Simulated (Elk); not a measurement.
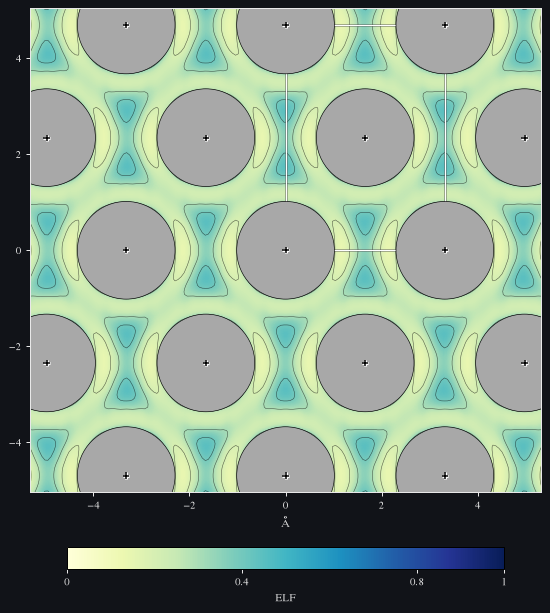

The electron localisation function on a plane through atoms (crosses mark nuclei in the plane; grey discs cover the cores).

Level of theory: DFT, PBE, all-electron APW+lo, Dirac cores, scalar-relativistic bands in Elk 11.2.3 (patched build).

Candidates:
A. InSe, a = 11.74 Å, b = 4.11 Å, c = 4.61 Å, α = 90.00°, β = 110.30°, γ = 90.00°. Space group C2/m.
B. Nb, a = 3.32 Å, b = 3.32 Å, c = 3.32 Å, α = 90.00°, β = 90.00°, γ = 90.00°. Space group Im-3m; a cell that goes back to a database of computed crystals (as listed there, or changed since), not necessarily the ambient phase.

Question: Which candidate gave the map?

Answer: Candidate B: Nb on the (011) plane of the conventional cell, which holds Nb. Nb–Nb (2.87 Å): the ELF is about 0.25 at the midpoint: no shared electron pair shows on this line.

Run times: of two timed runs behind this, the shorter needed 21 s of wall time and the longer 5 min, on one thread of Intel Xeon 6975P-C (Granite Rapids) or Intel Xeon Platinum 8488C (Sapphire Rapids). Launch command: `OMP_NUM_THREADS=1 elk`. The hosts were shared with other jobs.
